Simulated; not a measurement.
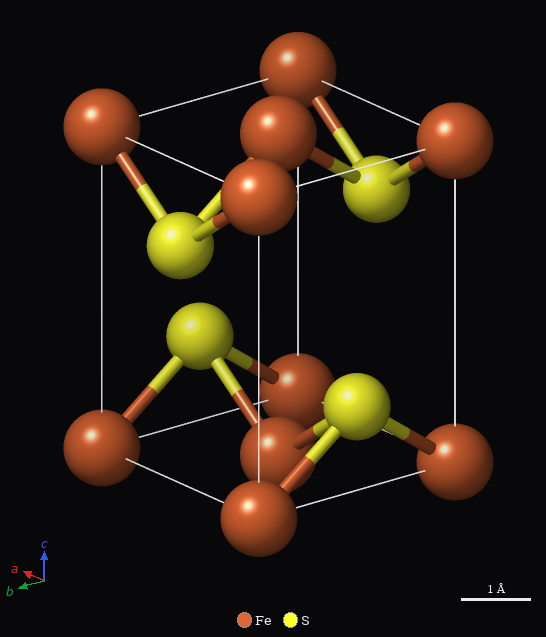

This ball-and-stick model is shown from a general direction. The parallelepiped is the conventional unit cell.

Question: Determine the stoichiometry.

Answer: FeS. The cell holds 2 Fe, 2 S, counting shared atoms by their share.

Question: Which of the Bravais lattices applies?

Answer: Primitive tetragonal.

Question: Space group?

Answer: P4/nmm (No. 129), with Fe on 2a and S on 2c.

Question: In how many dimensions do the bonds extend?

Answer: The bonds build FeS layers parallel to (001).

Origin of the cell: a structure as deposited in the Crystallography Open Database. Earlier steps of the study may have refined or changed the cell and positions. It went into a calculation with the program.

At this level of theory the cell isn't at rest (stretched, at -11 GPa and force components up to 2.0 eV/Å), so its distances can differ from those at equilibrium, the more so the softer the solid.

The PBE single point behind this (4 atoms in its input) took 37 s of wall time on 2 threads (processor not recorded). The program was a development build.
